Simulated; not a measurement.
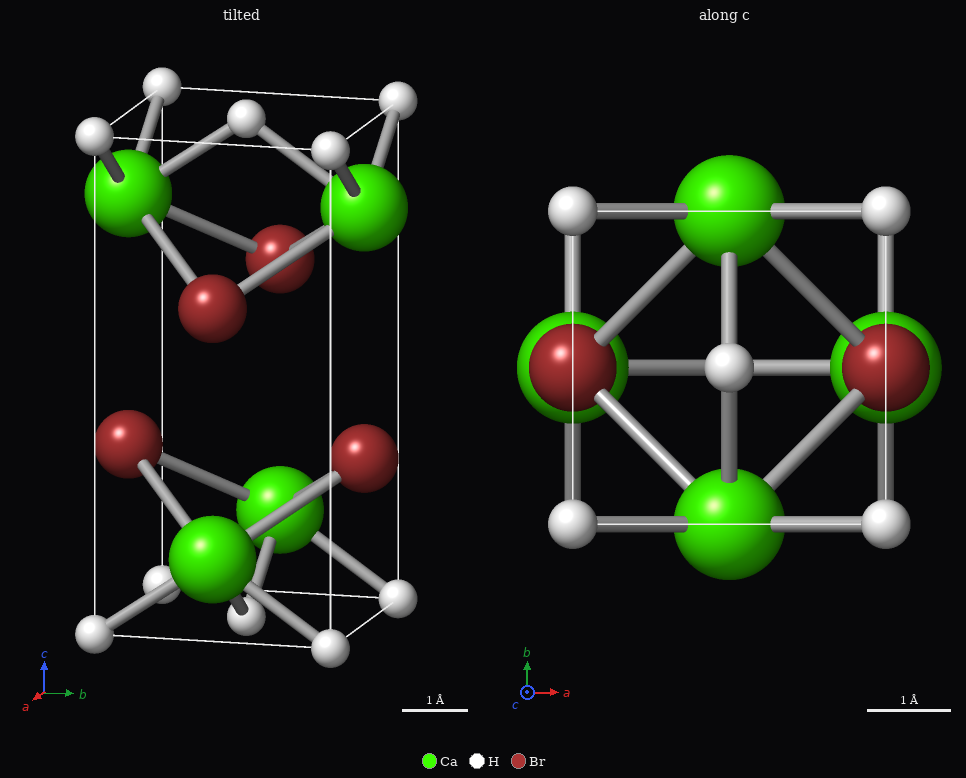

View slightly off an axis and along the c axis, drawn as a ball-and-stick model. The lines enclose the conventional unit cell; boundary atoms appear with their images.

CaHBr, PbFCl type, space group P4/nmm (No. 129), a = 3.790 Å, b = 3.790 Å, c = 7.867 Å, α = 90.00°, β = 90.00°, γ = 90.00°. It goes back to a structure based on an entry of the Crystallography Open Database. The cell was then strained or its atoms displaced on purpose. A calculation with the program used it as input.

This one geometry was computed with an electronic-structure code (DFT, plane waves, PAW) at three levels of theory: HSE06, r2SCAN and PBE.

How does the band gap change with the level of theory?

Answer. PBE: a gap of 3.91 eV, direct; r2SCAN: a gap of 4.46 eV, direct; HSE06: a gap of 5.20 eV, direct.

Collect the results in a table.

Answer.
| level | cutoff (eV) | k-mesh of the run's cell | gap (eV) | pressure (GPa) |
| --- | --- | --- | --- | --- |
| HSE06 | 420 | 4×4×2 | 5.20 | 2.1 |
| r2SCAN | 500 | 6×6×4 | 4.46 | 1.8 |
| PBE | 420 | 6×6×4 | 3.91 | 2.4 |

Gaps are taken on the k-mesh, the band path or extra points of each run.

Wall times with 6 atoms in the input: PBE single point, 2.1 s; r2SCAN single point, 5 s; HSE06 single point, 28 s. They ran on 4 threads of Arm Neoverse V1. Each time covers all that its run computed. The hosts were shared, so the times are rough. The program was a development build.
